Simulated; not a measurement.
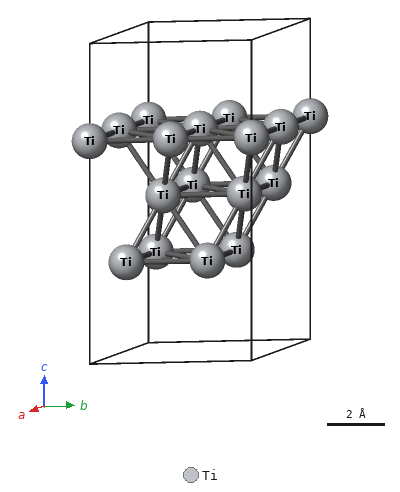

Fig. 1: The input geometry (ball-and-stick view of the 2 × 2 repeat of the cell, with the vacuum cut short, seen slightly off an axis). Near neighbours in the crystal (not all of them lie inside the picture): Ti has 9 Ti at 2.80 to 2.91 Å; Ti has 12 Ti at 2.80 to 2.91 Å.

Single-point calculation of Ti

System: Ti (slab, 3 atoms in the cell).
Method: DFT PBE, scalar-relativistic, plane waves, PAW, PAW set soft_1, no spin polarisation.

The structure derives from an entry of the Crystallography Open Database.

## Output
```
Engine: dft, x86_64-unknown-linux-gnu
Pseudopotentials: kind: paw
Pseudopotential: Ti, paw, valence charge 12, recommended cutoff 420 eV (normal), [file]
Functional definition: PBE
  parameter kappa = 0.804
  parameter beta = 0.06672455060314922
  exchange = pbe_x(kappa = kappa, mu = beta*pi^2/3)
  correlation = pbe_c(beta = beta)
Crystal: 3 atoms, lattice volume = 146.377 Å³
Basis set: ecut = 420 eV, 2839 PW (Γ), exchange–correlation on 40×40×270 points (8 copies of the dense FFT grid, shifted against one another)
Bands: 22, of which v1, the nominal top of the filled ones, is band 18 counted from 1 (17 counted from 0)
Symmetry: 6 space group operations
Space group: P3m1 (ITA 156), of the structure as read, at distance tolerance 5.3e-5 Å
k-points: 12 of 81 (time reversal used)
Non-local potential: Ti, projectors of the file, l = 0: 3, l = 1: 2, l = 2: 3, l = 3: 1
PAW form: soft (Blöchl's): semilocal exchange-correlation on the pseudo side does not see the compensation charge
PAW one-centre angular grid: Ti, 590 points (default); XC on 64 Gauss nodes
Initial density: superposition of atomic densities (neutral atoms: chi_scale 0, normalization atom)
Initial wavefunctions: pseudopotential atomic-orbital guess
Functional: x = pbe(κ = 0.804, μ = 0.2195149727645171), c = pbe(β = 0.06672455060314922)
SCF iter   1: F=—  HF=-7500.418251 eV  |F-HF|=—  |Δ(HF+E_count)|=         —  Δρ=5.85e-2  dr2=4.18e1  ethr=3.10e-3  p=-0.000 e·Å  D=-9.78e-7 V/Å  ΔV_dip=0.00 eV  dr2_dipole=1.29e-6  V_vac-E_F(+/−)=7.90/7.90 eV  ⟨swp⟩=7.6  Hψ=1361  notcnv=0
efield: sawtooth ramp at fractional position 0.7924 (placed from the atoms, in the widest stretch of the axis that holds none; the zero of the levels goes with the place), width 0.0400; the density the first Hamiltonian is built on has a dipole p = -0.000 e·Å; the dipole correction subtracts the counter field D = -9.78e-7 V/Å, which shifts the + side's vacuum level by +0.00 eV against the − side's; the planar-averaged density in the ramp window peaks in size at 1.3e-6 e/Å³
preconditioner: auto → LDOS  [metal: Δε(μ)=0.131 eV  Ē_g=2.737 eV  σ=0.100 eV  W_gap=0.48  n_scr=12 (ndim 8)  ℏωp=10.6 eV  f_vac=0.545  D(μ)=3.54/eV (n_scr^D=12)  β→1.0]
SCF iter   2: F=—  HF=-7499.304466 eV  |F-HF|=—  |Δ(HF+E_count)|=    1.11e0  Δρ=5.26e-2  dr2=3.96e1  ethr=3.10e-3  p=-0.001 e·Å  D=-1.05e-3 V/Å  ΔV_dip=0.02 eV  dr2_dipole=2.84e-6  V_vac-E_F(+/−)=2.55/2.53 eV  ⟨swp⟩=4.2  Hψ=785  notcnv=0
SCF iter   3: F=—  HF=-7497.149716 eV  |F-HF|=—  |Δ(HF+E_count)|=    2.15e0  Δρ=7.15e-3  dr2=2.50e-1  ethr=3.10e-3  p=0.000 e·Å  D=3.13e-4 V/Å  ΔV_dip=-0.01 eV  dr2_dipole=1.56e-5  V_vac-E_F(+/−)=5.15/5.16 eV  ⟨swp⟩=4.0  Hψ=707  notcnv=0
SCF iter   4: F=—  HF=-7497.138252 eV  |F-HF|=—  |Δ(HF+E_count)|=   1.15e-2  Δρ=2.57e-3  dr2=1.28e-2  ethr=6.94e-4  p=0.000 e·Å  D=2.33e-4 V/Å  ΔV_dip=-0.00 eV  dr2_dipole=3.05e-5  V_vac-E_F(+/−)=4.84/4.84 eV  ⟨swp⟩=2.0  Hψ=402  notcnv=0
SCF iter   5: F=—  HF=-7497.140836 eV  |F-HF|=—  |Δ(HF+E_count)|=   2.58e-3  Δρ=1.55e-3  dr2=1.37e-2  ethr=3.54e-5  p=0.000 e·Å  D=1.50e-4 V/Å  ΔV_dip=-0.00 eV  dr2_dipole=5.73e-9  V_vac-E_F(+/−)=4.69/4.70 eV  ⟨swp⟩=3.1  Hψ=506  notcnv=0
SCF iter   6: F=—  HF=-7497.140824 eV  |F-HF|=—  |Δ(HF+E_count)|=   1.18e-5  Δρ=5.37e-4  dr2=2.48e-3  ethr=3.54e-5  p=0.000 e·Å  D=8.98e-5 V/Å  ΔV_dip=-0.00 eV  dr2_dipole=1.23e-9  V_vac-E_F(+/−)=4.68/4.69 eV  ⟨swp⟩=1.8  Hψ=295  notcnv=0
SCF iter   7: F=—  HF=-7497.140797 eV  |F-HF|=—  |Δ(HF+E_count)|=   2.66e-5  Δρ=1.62e-4  dr2=2.15e-4  ethr=6.89e-6  p=0.000 e·Å  D=5.39e-5 V/Å  ΔV_dip=-0.00 eV  dr2_dipole=4.14e-8  V_vac-E_F(+/−)=4.65/4.65 eV  ⟨swp⟩=1.4  Hψ=271  notcnv=0
SCF iter   8: F=—  HF=-7497.140807 eV  |F-HF|=—  |Δ(HF+E_count)|=   1.00e-5  Δρ=5.61e-5  dr2=4.11e-5  ethr=5.97e-7  p=0.000 e·Å  D=1.70e-5 V/Å  ΔV_dip=-0.00 eV  dr2_dipole=4.36e-9  V_vac-E_F(+/−)=4.63/4.63 eV  ⟨swp⟩=2.1  Hψ=321  notcnv=0
SCF iter   9: F=—  HF=-7497.140832 eV  |F-HF|=—  |Δ(HF+E_count)|=   2.47e-5  Δρ=1.47e-5  dr2=4.14e-7  ethr=1.14e-7  p=0.000 e·Å  D=6.72e-6 V/Å  ΔV_dip=-0.00 eV  dr2_dipole=8.62e-11  V_vac-E_F(+/−)=4.62/4.62 eV  ⟨swp⟩=1.9  Hψ=301  notcnv=0
SCF iter  10: F=-7497.140833 eV  HF=-7497.140833 eV  |F-HF|=1.36e-9  |Δ(HF+E_count)|=   6.40e-7  Δρ=5.20e-6  dr2=4.43e-8  ethr=2.78e-10  p=0.000 e·Å  D=3.68e-6 V/Å  ΔV_dip=-0.00 eV  dr2_dipole=3.54e-9  V_vac-E_F(+/−)=4.62/4.62 eV  ⟨swp⟩=9.6  Hψ=1485  notcnv=0
SCF 1 converged in 10 iterations: F = -7497.140833 eV  dr2 = 4.43e-8
  greatest PAW one-centre occupation: 0.999 electrons in one spin orbital (limit 2), on the Ti atom at site 0 (counted from 0), in its partial waves of l = 0
```

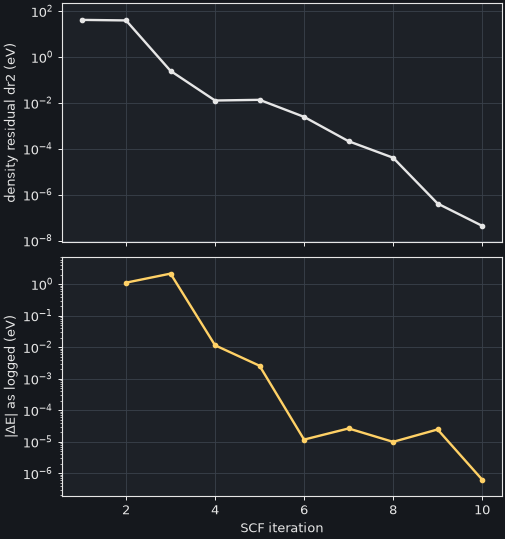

Fig. 2: Convergence of the self-consistent field: density residual dr2 and size of the energy change against the SCF iteration. The residual falls almost steadily, with no more than small rises.

```
SCF converged after 10 iterations
Free energy (F): -7497.140833 eV
Harris-Foulkes:  -7497.140833 eV  (|F-HF|=1.36e-9)
Internal energy: -7497.115482 eV  (E = F + TS)
E sigma→0 (E₀):  -7497.128157 eV
Entropy (-TS):   -0.025351 eV (-8.450 meV/atom)
Fermi energy:    1.905160 eV
Dipole field:    D = -0.000090 V/Å  (p = -0.000073 e·Å, saw-weighted, corrected)
Work function:   Φ+ = 4.6195 eV   Φ− = 4.6178 eV
Levels:          The Fermi level and band energies are counted from a zero that moves with the ramp; work functions are not
--- Per-component energies (eV) ---
  E_band       = -881.023638
  E_kinetic    = 844.439159
  E_local      = -26878.996988  (includes V_loc(G=0)·N_el)
  E_nonlocal   = 182.923855
  E_hartree    = 12964.185589
  E_xc         = -346.868619
  E_vxc        = -434.163838  (∫ρ·V_xc dr)
  E_paw        = -3127.550853  (= ΣΔE_a)
  E_vpaw       = -523.593532  (= ΣTr[D̂ρ^β])
  E_aug_tail   = -0.000237  (compensation charges beyond the density's cutoff)
  E_efield     = 0.000000  (sawtooth field / dipole correction)
  E_vefield    = 0.000000  (∫n·V_field dr)
  E_ewald      = 8864.752614
  E_smearing   = -0.025351  (= −TS)
  E_closure    = -0.000000  (closes the sum)
  Σ components = -7497.140833   (vs F -7497.140833, Δ=0.00e0)
--- Forces (eV/Å), atoms counted from 1 ---
  atom   1  Ti     0.00000000     0.00000000     0.00019304
  atom   2  Ti    -0.00000000     0.00000000    -0.00056758
  atom   3  Ti     0.00000000    -0.00000000     0.00046352
  max |Σ_I F_I| component: 8.90e-5 eV/Å
--- Band table (eV; the first three rows and the last of 12) ---
  k-point 0: bands = ["-54.8921", "-54.8799", "-54.5384", "-31.3647", "-31.1788", "-30.8680", "-30.8680", "-30.8616", "-30.8616", "-30.6675", "-30.5250", "-30.5250", "-3.6666", "-2.3067", "-1.0386", "1.8271", "1.8500", "2.6003", "2.6003", "2.7368", "2.8177", "2.8347"]
  k-point 1: bands = ["-54.8814", "-54.8704", "-54.5302", "-31.3440", "-31.1769", "-30.9339", "-30.9272", "-30.8834", "-30.8756", "-30.6611", "-30.5796", "-30.5376", "-3.3223", "-1.9769", "-0.7288", "1.7731", "1.8074", "2.1430", "2.4925", "2.5712", "2.8066", "2.8283"]
  k-point 2: bands = ["-54.8541", "-54.8462", "-54.5092", "-31.2957", "-31.1799", "-31.0901", "-31.0777", "-30.9221", "-30.9108", "-30.7080", "-30.6630", "-30.5695", "-2.3934", "-1.1455", "0.0044", "1.2730", "1.4857", "1.7670", "2.0925", "2.2097", "2.9250", "3.0636"]
  k-point 11: bands = ["-54.7877", "-54.7877", "-54.4586", "-31.2879", "-31.2403", "-31.2403", "-31.2185", "-31.1459", "-31.1458", "-30.8099", "-30.8099", "-30.6990", "0.5196", "0.5198", "0.6031", "1.2027", "1.2027", "1.7225", "2.0360", "2.0360", "2.1296", "2.2903"]
```

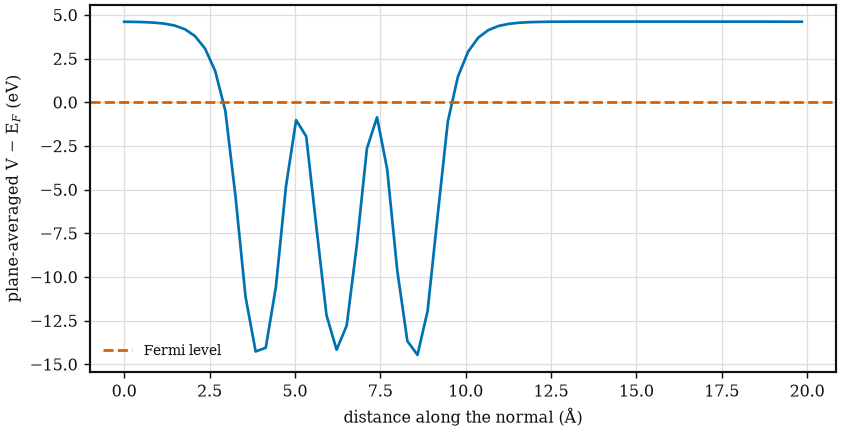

Fig. 3: Plane average of the electrostatic potential energy of an electron across the cell, from the Fermi level. The vacuum level lies 4.62 eV above the Fermi level.

The run was set up as follows.

## Input file
```yaml
crystal:
  lattice:
    - [2.9075446924, 0.0, 0.0]
    - [-1.4537723462, 2.5180075663, 0.0]
    - [0.0, 0.0, 19.9935258682]
  atoms:
    - { symbol: Ti, position: [0.6666666667, 0.3333333333, 0.2000647623] }
    - { symbol: Ti, position: [0.3333333333, 0.6666666667, 0.3124429313] }
    - { symbol: Ti, position: [0.0, 0.0, 0.4248138084] }
basis:
  ecutwfc: 420
kpoints:
  mp_grid: { grid: [9, 9, 1] }
hamiltonian:
  xc: pbe
  pseudopotentials: { kind: paw, paw: { folder: soft_1 } }
scf:
  occupations: { method: gaussian, width: 0.1 }
output:
  forces: true
  eigenvalues: true
efield:
  axis: 3
  dipole_correction: true
  ramp_width: 0.04
```

Launched with:
```bash
dft run input.yaml --threads 1 --pin off --max-ram 3072MiB --backend cpu --events-out ev --progress --plain --runs-dir out
```

## Results in brief

| quantity | value |
| --- | --- |
| outcome | converged |
| electrons treated | 36 |
| free energy | −7497.1408 eV |
| work function, top face | 4.62 eV |
| work function, bottom face | 4.62 eV |
| Fermi energy | 1.905 eV |
| gap on the k-point mesh | none (metallic) |
| work function (upper face) | 4.62 eV |
| largest force (length of the vector) | 0.001 eV/Å |
| hardware | 1 thread of AMD EPYC (Zen 3), 64 GiB of memory available, shared host |
| wall time | 5.1 s |
| peak memory | 0.38 GiB |
